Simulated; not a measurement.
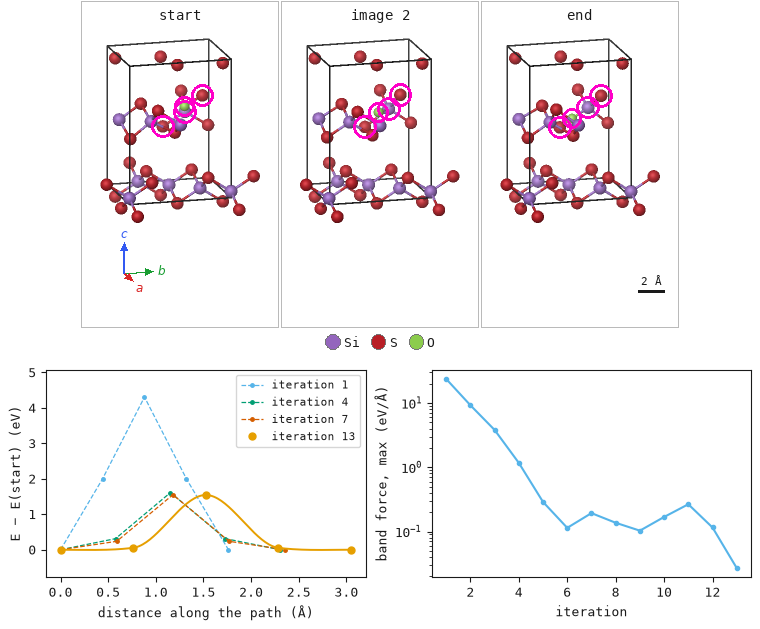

A nudged-elastic-band calculation for a defect cell of composition Si$_{8}$S$_{16}$O (25 atoms in the cell). Images are numbered from 0 (start) to 4 (end). The plot follows the band through its iterations. The picture is a ball-and-stick view of the simulation cell (origin moved), seen slightly off an axis. The atoms that move most are ringed. Bonds to atoms that aren't drawn are left out.

These are results of DFT PBE, scalar-relativistic, plane waves, PAW, not measurements. Settings: plane-wave cutoff 420 eV; k-point mesh 2 × 2 × 2; Gaussian smearing 0.02 eV; 3 movable images; climbing image.

Judge this run.

Answer. The run is converged, with reservations. The band converged in 13 iterations. The largest component of the band force went from 24 to 0.027 eV/Å. The climbing image converged on the top of the path. Its curvatures weren't checked. The first iteration put the highest image at 4.31 eV. The barrier is about 1.54 eV in both directions, with image 2 at the top; the ends have the same energy.

Limits of the set-up: the periodic images lie only 8.5 Å apart, so the values are limited by the cell's size.

Time and hardware: the PBE path search behind this (25 atoms in its input) took 9.1 min (wall time) on 4 threads of Arm Neoverse V1, with a peak memory of 2.5 GiB. Launch command: `dft run input.yaml --threads 4 --pin off --max-ram 8192MiB --backend cpu --events-out ev --progress --plain --runs-dir out`. The host was shared with other jobs. The program was a development build.
